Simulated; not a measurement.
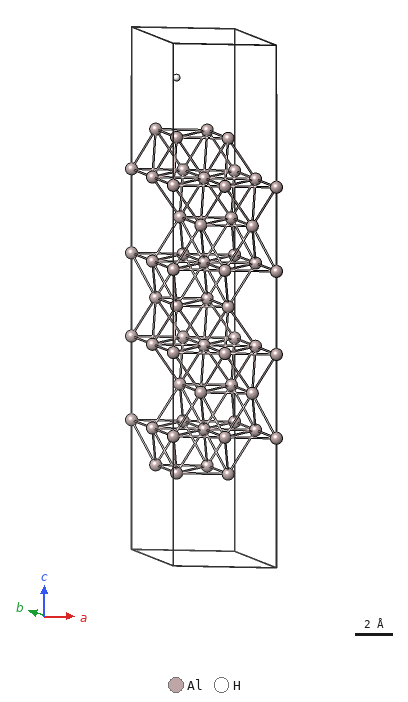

Figure 1. The input geometry (ball-and-stick view of the cell of the calculation, with the vacuum cut short, seen slightly off an axis). An atom can appear more than once, as a periodic image.

# Single-point calculation, with input and output: Al$_{36}$H (part 1 of 2)

System: Al$_{36}$H (slab, 37 atoms in the cell).
Method: DFT PBE+D3(BJ), scalar-relativistic, plane waves, PAW, PAW set soft_1, no spin polarisation.

The structure derives from a Materials Project entry.

What the program printed
```
Engine: dft, x86_64-unknown-linux-gnu
Pseudopotentials: kind: paw
Pseudopotential: Al, paw, valence charge 3, recommended cutoff 420 eV (normal), [file]
Pseudopotential: H, paw, valence charge 1, recommended cutoff 420 eV (normal), [file]
Functional definition: PBE
  parameter kappa = 0.804
  parameter beta = 0.06672455060314922
  exchange = pbe_x(kappa = kappa, mu = beta*pi^2/3)
  correlation = pbe_c(beta = beta)
Crystal: 37 atoms, lattice volume = 982.520 Å³
Basis set: ecut = 420 eV, 19235 PW (Γ), exchange–correlation on 80×80×480 points (8 copies of the dense FFT grid, shifted against one another)
Bands: 92, of which v1, the nominal top of the filled ones, is band 55 counted from 1 (54 counted from 0)
Symmetry: 6 space group operations
Space group: P3m1 (ITA 156), of the structure as read, at distance tolerance 9.9e-5 Å
k-points: 7 of 36 (time reversal used)
Non-local potential: Al, projectors of the file, l = 0: 2, l = 1: 2, l = 2: 1
Non-local potential: H, projectors of the file, l = 0: 2, l = 1: 1
PAW form: soft (Blöchl's): semilocal exchange-correlation on the pseudo side does not see the compensation charge
PAW one-centre angular grid: Al, 110 points (default); XC on 64 Gauss nodes
PAW one-centre angular grid: H, 110 points (default); XC on 64 Gauss nodes
Initial wavefunctions: pseudopotential atomic-orbital guess
Functional: x = pbe(κ = 0.804, μ = 0.2195149727645171), c = pbe(β = 0.06672455060314922)
SCF iter   1: F=—  HF=-19374.962255 eV  |F-HF|=—  |Δ(HF+E_count)|=         —  Δρ=2.31e-2  dr2=9.11e1  ethr=3.10e-3  p=0.000 e·Å  D=6.88e-8 V/Å  ΔV_dip=-0.00 eV  dr2_dipole=8.32e0  V_vac-E_F(+/−)=6.97/6.97 eV  ⟨swp⟩=8.4  Hψ=3700  notcnv=0  defer=9
efield: sawtooth ramp at fractional position 0.8962 (placed from the atoms, in the widest stretch of the axis that holds none; the zero of the levels goes with the place), width 0.0400; the density the first Hamiltonian is built on has a dipole p = 0.000 e·Å; the dipole correction subtracts the counter field D = 6.88e-8 V/Å, which shifts the + side's vacuum level by -0.00 eV against the − side's; the planar-averaged density in the ramp window peaks in size at 4.4e-7 e/Å³
preconditioner: auto → LDOS  [metal: Δε(μ)=0.026 eV  Ē_g=6.773 eV  σ=0.100 eV  W_gap=0.14  n_scr=110 (ndim 8)  ℏωp=12.4 eV  f_vac=0.321  D(μ)=19.77/eV (n_scr^D=122)  β→1.0]
SCF iter   2: F=—  HF=-19371.312414 eV  |F-HF|=—  |Δ(HF+E_count)|=    3.65e0  Δρ=9.53e-3  dr2=2.78e0  ethr=3.10e-3  p=-0.331 e·Å  D=-6.10e-2 V/Å  ΔV_dip=2.18 eV  dr2_dipole=8.17e-1  V_vac-E_F(+/−)=6.26/4.08 eV  ⟨swp⟩=3.0  Hψ=1140  notcnv=0  defer=193
SCF iter   3: F=—  HF=-19371.349454 eV  |F-HF|=—  |Δ(HF+E_count)|=   3.70e-2  Δρ=3.04e-3  dr2=1.08e0  ethr=2.55e-3  p=-0.326 e·Å  D=-6.01e-2 V/Å  ΔV_dip=2.15 eV  dr2_dipole=9.31e-1  V_vac-E_F(+/−)=6.42/4.26 eV  ⟨swp⟩=2.4  Hψ=781  notcnv=0  defer=193
SCF iter   4: F=—  HF=-19371.304265 eV  |F-HF|=—  |Δ(HF+E_count)|=   4.52e-2  Δρ=1.23e-3  dr2=1.20e-1  ethr=9.94e-4  p=-0.327 e·Å  D=-6.02e-2 V/Å  ΔV_dip=2.15 eV  dr2_dipole=2.13e-3  V_vac-E_F(+/−)=6.31/4.16 eV  ⟨swp⟩=1.3  Hψ=678  notcnv=0  defer=193
SCF iter   5: F=—  HF=-19371.295009 eV  |F-HF|=—  |Δ(HF+E_count)|=   9.26e-3  Δρ=8.43e-4  dr2=2.97e-2  ethr=1.10e-4  p=-0.332 e·Å  D=-6.11e-2 V/Å  ΔV_dip=2.19 eV  dr2_dipole=8.70e-3  V_vac-E_F(+/−)=6.27/4.08 eV  ⟨swp⟩=2.3  Hψ=767  notcnv=0  defer=193
SCF iter   6: F=—  HF=-19371.296632 eV  |F-HF|=—  |Δ(HF+E_count)|=   1.62e-3  Δρ=6.43e-4  dr2=1.81e-2  ethr=2.72e-5  p=-0.325 e·Å  D=-5.99e-2 V/Å  ΔV_dip=2.15 eV  dr2_dipole=6.74e-3  V_vac-E_F(+/−)=6.22/4.07 eV  ⟨swp⟩=2.0  Hψ=653  notcnv=0  defer=193
SCF iter   7: F=—  HF=-19371.296159 eV  |F-HF|=—  |Δ(HF+E_count)|=   4.74e-4  Δρ=2.26e-4  dr2=1.66e-3  ethr=1.66e-5  p=-0.322 e·Å  D=-5.94e-2 V/Å  ΔV_dip=2.13 eV  dr2_dipole=8.26e-4  V_vac-E_F(+/−)=6.20/4.07 eV  ⟨swp⟩=1.1  Hψ=480  notcnv=0  defer=193
SCF iter   8: F=—  HF=-19371.296099 eV  |F-HF|=—  |Δ(HF+E_count)|=   6.00e-5  Δρ=5.74e-5  dr2=1.37e-4  ethr=1.52e-6  p=-0.319 e·Å  D=-5.88e-2 V/Å  ΔV_dip=2.11 eV  dr2_dipole=1.06e-4  V_vac-E_F(+/−)=6.18/4.07 eV  ⟨swp⟩=2.1  Hψ=804  notcnv=0  defer=193
SCF iter   9: F=—  HF=-19371.296089 eV  |F-HF|=—  |Δ(HF+E_count)|=   9.37e-6  Δρ=1.24e-5  dr2=6.44e-6  ethr=1.26e-7  p=-0.318 e·Å  D=-5.87e-2 V/Å  ΔV_dip=2.10 eV  dr2_dipole=4.87e-6  V_vac-E_F(+/−)=6.17/4.07 eV  ⟨swp⟩=1.9  Hψ=488  notcnv=0  defer=193
SCF iter  10: F=—  HF=-19371.296151 eV  |F-HF|=—  |Δ(HF+E_count)|=   6.14e-5  Δρ=2.85e-6  dr2=4.23e-7  ethr=5.91e-9  p=-0.318 e·Å  D=-5.86e-2 V/Å  ΔV_dip=2.10 eV  dr2_dipole=1.18e-7  V_vac-E_F(+/−)=6.17/4.07 eV  ⟨swp⟩=2.3  Hψ=889  notcnv=0  defer=193
SCF iter  11: F=-19371.296151 eV  HF=-19371.296151 eV  |F-HF|=2.17e-8  |Δ(HF+E_count)|=   1.20e-8  Δρ=1.14e-6  dr2=6.04e-8  ethr=9.17e-11  p=-0.318 e·Å  D=-5.86e-2 V/Å  ΔV_dip=2.10 eV  dr2_dipole=4.79e-10  V_vac-E_F(+/−)=6.17/4.07 eV  ⟨swp⟩=53.0  Hψ=7966  notcnv=0
SCF 1 converged in 11 iterations: F = -19371.296151 eV  dr2 = 6.04e-8
  greatest PAW one-centre occupation: 0.462 electrons in one spin orbital (limit 2), on the Al atom at site 33 (counted from 0), in its partial waves of l = 0
```

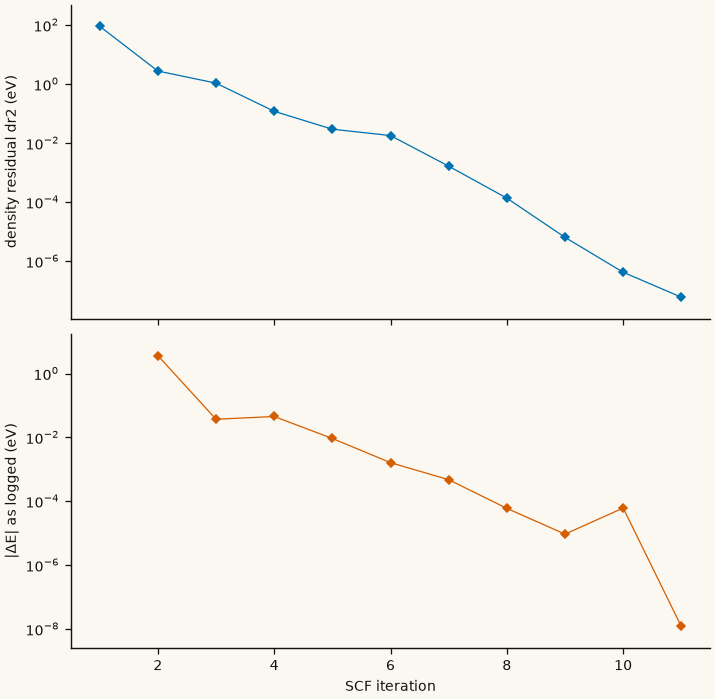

Figure 2. Convergence of the self-consistent field: density residual dr2 and size of the energy change against the SCF iteration. The residual falls at every step.

```
WARN: The output density's exchange-correlation potential varies sharply where the density is thin. Do not read a vacuum level from v_tot or v_xc, or from such a field of the output density. On a cell that repeats whose density bears no net charge and no dipole along the vacuum's axis use v_es (v_loc + v_h of the components); under efield.dipole_correction with no amplitude use v_es + v_field, which holds any external_charges[].barrier, or the levels of the report's work_function block, which leave it out; under a non-zero efield.amplitude the vacuum is tilted and has no level; on a cell that repeats and bears such a dipole with no correction it is tilted too, and efield.dipole_correction with no amplitude gives each side of its ramp a level where efield: is served; in a cell that repeats whose density bears a net charge (total_charge, or a fill off its count) it is curved and has none; of a slab under crystal.periodic whose density bears no net charge use v_es, which has a level on each side, short of where the two are joined; of another it falls or rises all the way out and has none; of a slab beside external_charges read slab_vacuum_level instead, which it has where they leave it neutral. The grid or the basis barely resolves most such structure, and the values can differ between equally converged runs; as a rule a tighter scf.convergence.dr2_threshold does not remove it. Where the density itself ripples (under the LDA too) a higher basis.ecutwfc lessens it. The files hold the spikes' plane waves up to the density's cutoff. Files: v_tot_of_output_density and the like, and their columns of v_z.tsv (output.write_potential); v_xc_of_output_density and the like, and their columns of v_comp_z.tsv (output.write_potential_components). Measured: with its Gaussian average of σ = 0.25 Å subtracted twice, the exchange-correlation potential is over 0.1 eV at 2393 of the grid points where the equally averaged density (valence and model cores) is under 1e-3 e/Å³, and 0.684 eV at the most among them, at an averaged density of 5.0e-4 e/Å³. The input density's (outcome.potential() and, of a run that writes arrays, v_tot and v_xc) is over 0.1 eV, so measured, at 2420 points of its own thin density, 0.684 eV at the most. See output.write_potential in the manual, Limitations
SCF converged after 11 iterations
Free energy (F): -19371.296151 eV
Harris-Foulkes:  -19371.296151 eV  (|F-HF|=2.17e-8)
Internal energy: -19371.204741 eV  (E = F + TS)
E sigma→0 (E₀):  -19371.250446 eV
Entropy (-TS):   -0.091409 eV (-2.471 meV/atom)
Fermi energy:    2.712227 eV
Dipole field:    D = -0.058633 V/Å  (p = -0.318362 e·Å, saw-weighted, corrected)
Work function:   Φ+ = 6.1693 eV   Φ− = 4.0697 eV
Levels:          The Fermi level and band energies are counted from a zero that moves with the ramp; work functions are not
--- Per-component energies (eV) ---
  E_band       = -175.969698
  E_kinetic    = 825.620948
  E_local      = -39288.125923  (includes V_loc(G=0)·N_el)
  E_nonlocal   = 365.157433
  E_hartree    = 19558.806785
  E_xc         = -1363.679196
  E_vxc        = -1058.521944  (∫ρ·V_xc dr)
  E_paw        = -16900.693301  (= ΣΔE_a)
  E_vpaw       = -127.815959  (= ΣTr[D̂ρ^β])
  E_aug_tail   = -0.000792  (compensation charges beyond the density's cutoff)
  E_efield     = 0.009333  (sawtooth field / dipole correction)
  E_vefield    = -9.924242  (∫n·V_field dr)
  E_ewald      = 17442.954814
  E_disp       = -11.254843  (pairwise vdW)
  E_smearing   = -0.091409  (= −TS)
  E_closure    = -0.000000  (closes the sum)
  Σ components = -19371.296151   (vs F -19371.296151, Δ=0.00e0)
--- Forces (eV/Å), atoms counted from 1 ---
  atom   1  Al     0.00000000     0.00000000    -0.11780667
  atom   2  Al    -0.00239042    -0.00138011    -0.10725237
  atom   3  Al     0.00000000     0.00276022    -0.10725237
  atom   4  Al     0.00239042    -0.00138011    -0.10725237
  atom   5  Al     0.00000000     0.03526614     0.11012883
  atom   6  Al     0.03054138    -0.01763307     0.11012883
  atom   7  Al    -0.00000000     0.00000000     0.12863969
  atom   8  Al    -0.03054138    -0.01763307     0.11012883
  atom   9  Al    -0.01653142     0.00954442    -0.02279510
  atom  10  Al    -0.00000000    -0.01908884    -0.02279510
  atom  11  Al     0.01653142     0.00954442    -0.02279510
  atom  12  Al    -0.00000000    -0.00000000    -0.02405919
  atom  13  Al     0.00000000     0.01479529     0.02310977
  atom  14  Al     0.01281310    -0.00739765     0.02310977
  atom  15  Al     0.00000000    -0.00000000     0.00040023
  atom  16  Al    -0.01281310    -0.00739765     0.02310977
  atom  17  Al     0.00000000     0.00000000     0.02571321
  atom  18  Al    -0.00345640    -0.00199555    -0.00559708
  atom  19  Al     0.00000000     0.00399110    -0.00559708
  atom  20  Al     0.00345640    -0.00199555    -0.00559708
  atom  21  Al     0.00000000     0.02294780     0.00289008
  atom  22  Al     0.01987338    -0.01147390     0.00289008
  atom  23  Al    -0.00000000    -0.00000000     0.04631302
  atom  24  Al    -0.01987338    -0.01147390     0.00289008
  atom  25  Al    -0.00182167     0.00105174    -0.01747189
  atom  26  Al    -0.00000000    -0.00210349    -0.01747189
  atom  27  Al     0.00182167     0.00105174    -0.01747189
  atom  28  Al     0.00000000    -0.00000000     0.01627608
  atom  29  Al    -0.00000000    -0.00670354     0.00082276
  atom  30  Al    -0.00580543     0.00335177     0.00082276
  atom  31  Al     0.00000000     0.00000000    -0.02517679
  atom  32  Al     0.00580543     0.00335177     0.00082276
  atom  33  Al    -0.00000000     0.00000000     0.67501323
  atom  34  Al     0.00478401     0.00276205     0.04436983
  atom  35  Al    -0.00000000    -0.00552410     0.04436983
  atom  36  Al    -0.00478401     0.00276205     0.04436983
  atom  37  H      0.00000000    -0.00000000    -0.80993982
  max |Σ_I F_I| component: 1.25e-5 eV/Å
--- Band table (eV; the first three rows and the last of 7) ---
  k-point 0: bands = ["-8.5791", "-8.3157", "-7.9303", "-7.3781", "-6.6995", "-5.8860", "-4.9097", "-3.8186", "-2.5471", "-2.5443", "-2.5443", "-2.5359", "-2.4712", "-2.4712", "-2.4697", "-2.2874", "-2.2874", "-2.2870", "-2.2286", "-2.2285", "-2.2285", "-1.9160", "-1.9107", "-1.9107", "-1.8883", "-1.8883", "-1.8846", "-1.4631", "-1.4626", "-1.4626", "-1.3782", "-1.3041", "-1.3025", "-1.3025", "-0.9755", "-0.9727", "-0.9727", "-0.3589", "-0.3589", "-0.3571", "0.0644", "0.0679", "0.0679", "0.1275", "0.2216", "0.2216", "0.2237", "0.7883", "0.7946", "0.7946", "1.4336", "1.4357", "1.4357", "1.5827", "2.1439", "2.1679", "2.1679", "2.2509", "2.2584", "2.2584", "2.5477", "3.3040", "3.3638", "3.3638", "3.4332", "3.5948", "3.5948", "3.5972", "4.3611", "4.3611", "4.3723", "4.5718", "4.5718", "4.5769", "4.8265", "5.8790", "5.8790", "5.8958", "6.0271", "6.0337", "6.0337", "6.1381", "7.0638", "7.2080", "7.2080", "7.2316", "7.4957", "7.4982", "7.4982", "8.0674", "8.5143", "8.5718"]
```

Run time: the PBE+D3(BJ) single point behind this (37 atoms in its input) took 36 s on 2 threads of Intel Xeon Platinum 8488C (Sapphire Rapids), with a peak memory of 1.6 GiB. Command: `dft run input.yaml --threads 2 --pin off --max-ram 6144MiB --backend cpu --events-out ev --progress --plain --runs-dir out`. The host was shared with other jobs. The program was a development build.
